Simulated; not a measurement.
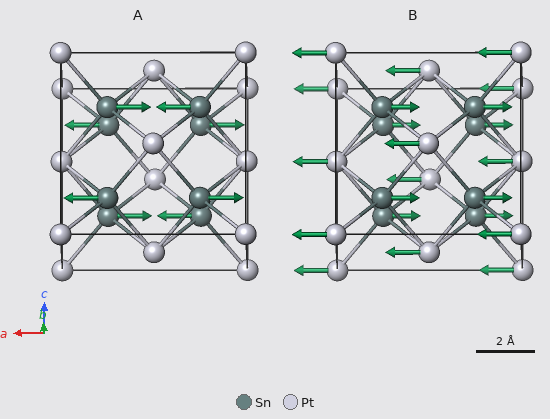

Modes of a crystal of Sn$_{2}$Pt at 0.98 times its rest volume, space group Fm-3m (No. 225), at the zone centre (one member of each degenerate set). The green arrows are the displacements of the atoms (eigenvector over the root of the mass), of arbitrary overall length and sign. A ball-and-stick model of the conventional cell (4 times the calculation's cell), seen from a free direction. Lengths and directions refer to the drawn axes.

Theory: DFT PBEsol, scalar-relativistic, plane waves, PAW.

The frequencies depend somewhat on the k-mesh and the smearing.

Which are infrared-active and which Raman-active?

A is T₂g, Raman-active by symmetry (149 cm⁻¹). B is T₁u, infrared-active by symmetry (137 cm⁻¹). The crystal has a centre of inversion, so no mode is both. In a metal the free carriers screen the infrared response.

The PBEsol phonon run behind this took 83 s (wall time) on one thread of Arm Neoverse V2, with a peak memory of 1.2 GiB. The host was shared, and the program was a development build.
